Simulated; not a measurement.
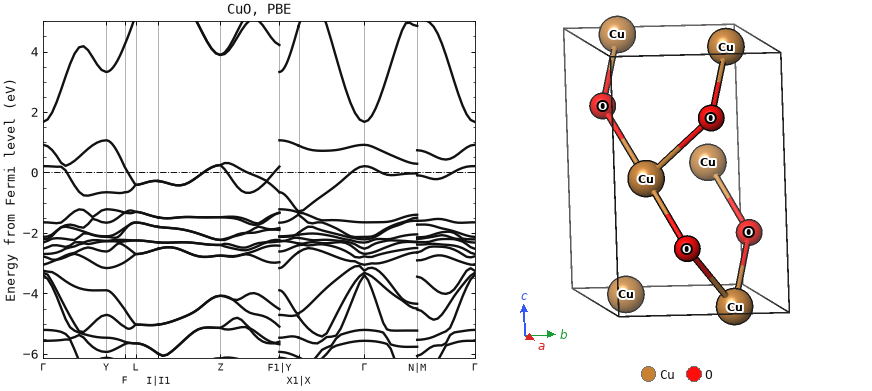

Band structure of CuO, space group Cc, 4 atoms in the primitive cell (a = 2.90 Å, b = 2.90 Å, c = 5.13 Å, α = 97.78°, β = 97.78°, γ = 72.32°), beside the structure. PBE, built-in PAW earlier set, no spin polarisation, no spin-orbit coupling, 10×10×5 k mesh, 1050 eV cutoff, Fermi-Dirac smearing of 0.05 eV. Energies are counted from the Fermi level.

A metal: 2 bands cross the Fermi level along this path. Bands cross the Fermi level on Γ–Y, F–L, I1–Z, Z–F1, X–Γ, Γ–N and M–Γ, and not on Y–F, L–I and Y–X1. At Z the nearest levels lie 1.48 eV below and 0.25 eV above the Fermi level.

The run has no spin polarisation, though such a crystal can be magnetic. Semilocal functionals often make such compounds metallic where correlation or magnetic order opens a gap, which also shifts bond lengths. The cell is at 6 GPa in this functional. In reduced coordinates of the cell that was run, Y is (−0.5, −0.5, 0), F is (−0.525, −0.525, 0.326), L is (−0.5, −0.5, 0.5), I is (−0.634, −0.366, 0.5), I1 is (−0.366, 0.366, 0.5), Z is (0, 0, 0.5), F1 is (−0.475, −0.475, 0.674), X1 is (−0.613, −0.387, 0), X is (−0.387, 0.387, 0), N is (−0.5, 0, 0) and M is (−0.5, 0, 0.5).

The PBE band structure behind this (4 atoms in its input) needed 35 s of wall time on 2 threads of Intel Xeon 6975P-C (Granite Rapids), with a peak memory of 0.99 GiB. Launch command: `dft run input.yaml --threads 2 --pin off --max-ram 5632MiB --backend cpu --events-out ev --progress --plain --runs-dir out`. The host was shared, and the program was a development build.
